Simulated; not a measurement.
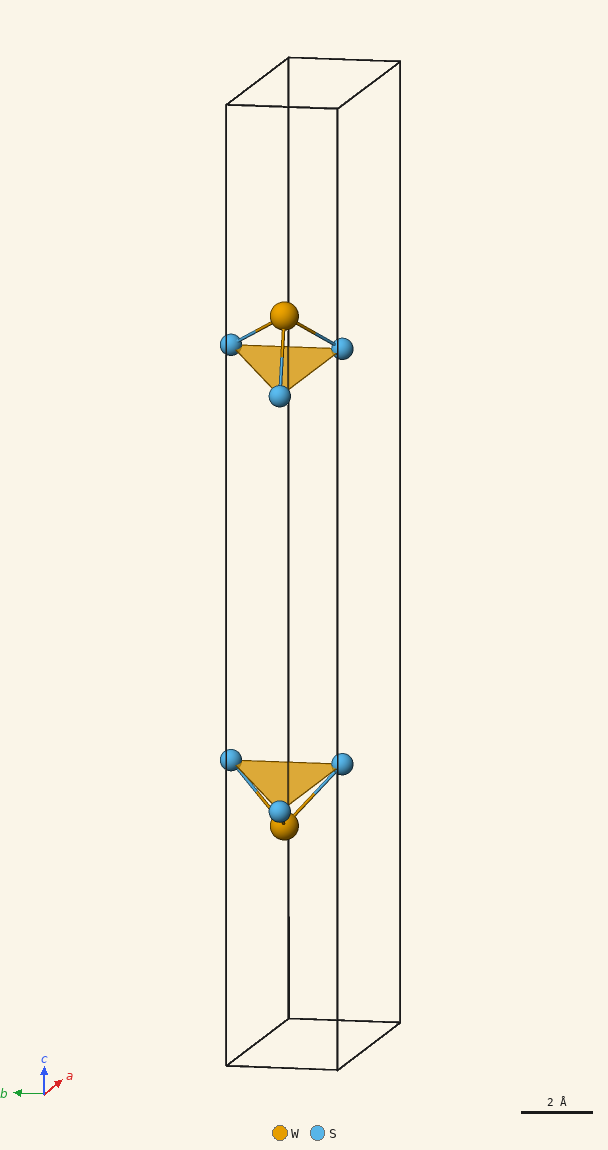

An orthographic polyhedral view of the structure, from a general direction. Atoms at the boundary of the simulation cell (the box) are drawn once for each face, edge or corner they touch. A few atoms beyond the faces are included.

Summary of the structure:

The formula is WS. The cell has 4 atoms, namely 2 W, 2 S. The coordination shell of W holds three S in a trigonal pyramidal arrangement at about 2.4 Å. S bonds to three W in a trigonal pyramidal arrangement at about 2.4 Å. Some metal-metal contacts may not be counted. The contacts within bonding distance build WS layers parallel to (001).

It goes back to a structure based on an entry of the Materials Project, from which, or from its relaxed cell, a slab was cut. Earlier steps of the study, as a rule a relaxation of our own, may have changed the cell and positions, so they can lie some per cent off the listed ones. It went into a calculation with the program.

At this level of theory the run's own cell isn't at rest (forces up to 0.7 eV/Å), so its distances can differ from those at equilibrium, the more so the softer the solid.

Timing: the PBE single point behind this (4 atoms in its input) took 3.8 s of wall time on one thread of AMD EPYC 9R45 (Zen 5), with a peak memory of 0.5 GiB. Launch command: `dft run input.yaml --threads 1 --pin off --max-ram 2560MiB --backend cpu --events-out ev --progress --plain --runs-dir out`. The host was shared, so the time is rough. The program was a development build.
